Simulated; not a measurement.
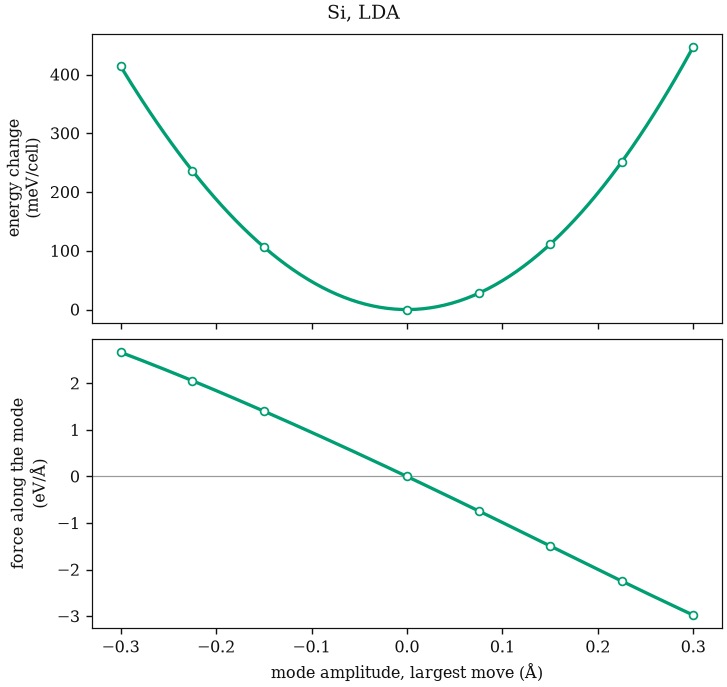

The picture above shows the energy change and force along the mode against mode amplitude for Si, space group Ia-3 (No. 206).

Starting cell:
```
CELL_PARAMETERS angstrom
-3.28369 3.28369 3.28369
3.28369 -3.28369 3.28369
3.28369 3.28369 -3.28369
ATOMIC_POSITIONS crystal
Si 0.20448 0.20448 0.20448
Si 0.50000 0.00000 0.29552
Si 0.29552 0.50000 0.00000
Si 0.00000 0.29552 0.50000
Si 0.79552 0.79552 0.79552
Si 0.50000 0.00000 0.70448
Si 0.70448 0.50000 0.00000
Si 0.00000 0.70448 0.50000
```

Displacement pattern for amplitude 1 (x, y, z for each atom, in the order of the cell):
```csv
atom,x,y,z
Si1,0.17,0.18,-0.12
Si2,-0.19,-0.16,-0.54
Si3,-0.49,0.49,0.02
Si4,-0.13,0.15,-0.68
Si5,0.32,-0.63,0.55
Si6,0.62,-0.33,0.11
Si7,0.00,0.00,1.00
Si8,-0.30,0.30,-0.34
```

Computed with an electronic-structure code: a normal mode of the cell frozen into a crystal at growing amplitude, by plane-wave density functional theory with PAW datasets, free energies less that of the undisturbed cell; scalar-relativistic. Level: LDA, no spin polarisation.

| setting | value |
| --- | --- |
| wave cutoff | 420 eV |
| k mesh | 8×8×8 |
| occupations | Gaussian |
| smearing width | 0.15 eV |
| k shift | (0, 0, 0) (mesh steps) |
| start | relaxed |

Is the starting structure at a minimum along this coordinate?

Yes: the energy rises on both sides of the starting structure, which is therefore a minimum along this path.

How does the force along the mode vary with mode amplitude?

It falls from 2.66 eV/Å at mode amplitude −0.300 Å to −2.98 eV/Å at 0.300 Å, and changes sign near 0.00 Å.

What does the calculation give for the harmonic force constant k (E = k x²/2 near the start)?

9.7 eV/Å².

What does the calculation give for the phonon wavenumber?

153 cm⁻¹.

Timing: 8 of the runs behind this (LDA single point; inputs of 8 atoms) took 20 s to 2.4 min of wall time each (median 1.8 min), on 2 threads of AMD EPYC (Zen 3). Launch command: `dft run input.yaml --threads 2 --pin off --max-ram 5120MiB --backend cpu --events-out ev --progress --plain --runs-dir out`. The hosts were shared with other jobs. The program was a development build.
